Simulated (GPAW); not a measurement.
System: CoPtO₂, space group R-3m (No. 166).

Input of the run:
```
from ase import Atoms
from ase.eos import EquationOfState
from ase.io import Trajectory
from ase.units import GPa
from ase.parallel import parprint
from gpaw import GPAW, PW

atoms = Atoms(['Pt', 'Co', 'O', 'O'],
              cell=[[1.4122699173, 0.8153744169, 5.9393891094],
                    [-1.4122699173, 0.8153744169, 5.9393891094],
                    [0.0, -1.6307488338, 5.9393891094]],
              scaled_positions=[[0.0, 0.0, 0.0],
                                [0.5, 0.5, 0.5],
                                [0.11224403, 0.11224403, 0.11224403],
                                [0.88775597, 0.88775597, 0.88775597]],
              pbc=True)
atoms.set_initial_magnetic_moments([0.0, 2.0, 0.0, 0.0])

traj = Trajectory('eos.traj', 'w')
volumes, energies = [], []
for x in [0.94, 0.96, 0.98, 1.0, 1.02, 1.04, 1.06]:
    a = atoms.copy()
    a.set_cell(atoms.cell * x**(1 / 3), scale_atoms=True)
    calc = GPAW(mode=PW(800),
                xc='PBE',
                kpts={'size': (7, 7, 7), 'gamma': True},
                occupations={'name': 'fermi-dirac', 'width': 0.05},
                nbands=35,
                convergence={'density': 1e-05, 'energy': 1e-05},
                maxiter=150,
                txt=f'eos-{x:.2f}.txt')
    a.calc = calc
    energies.append(a.get_potential_energy(force_consistent=True))
    volumes.append(a.get_volume())
    p = -a.get_stress()[:3].mean() / GPa
    calc.write(f'eos-{x:.2f}.gpw')
    traj.write(a)
    parprint(f'{x:.2f} {volumes[-1]:10.4f} A^3 {energies[-1]:14.6f} eV {p:9.3f} GPa', flush=True)

v0, e0, B = EquationOfState(volumes, energies, eos='birchmurnaghan').fit()
parprint(f'V0 = {v0:.4f} A^3, E0 = {e0:.6f} eV, B0 = {B / GPa:.2f} GPa')
```

Command:
```bash
OMP_NUM_THREADS=1 mpirun -n 4 gpaw python run.py
```

Computed with GPAW 26.7.0: PAW DFT in plane waves, on a grid or in atomic orbitals, collinear spins; energies at scaled volumes of the given cell, shape and fractions fixed, counted from the fit's minimum, third-order Birch-Murnaghan fit. Level: PBE, collinear spin.

| setting | value |
| --- | --- |
| k mesh | 7×7×7 |
| occupations | Fermi–Dirac |
| smearing width | 0.05 eV |
| potentials | GPAW PAW data sets (gpaw data 1.2.1) |
| wave cutoff | 800 eV |
| program settings | basis pw |

Describe the result: the energy against volume. The volume takes the values 9.64, 9.85, 10.05, 10.26, 10.46, 10.67, 10.87 Å³/atom.

A third-order Birch–Murnaghan fit gives V0 = 10.61 Å³/atom, B0 = 236 GPa and B′ = 4.8. The energy is 78.38 meV/atom at volume 9.64 Å³/atom and 4.52 meV/atom at 10.87 Å³/atom; the lowest computed point is at volume 10.67 Å³/atom (0.23 meV/atom), and no other minimum shows.

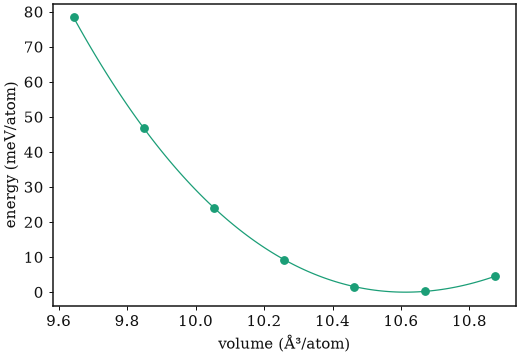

Note: spin-orbit coupling left out, heavy elements; the atomic fractions, and in a volume scan the shape, are frozen while scaling, which makes layered, chain and framework solids too stiff.

The PBE equation of state behind this (4 atoms in its input) took 21 min on 4 MPI ranks of Intel Xeon Platinum 8259CL (Skylake/Cascade Lake). The host was shared with other jobs, which can slow a run.
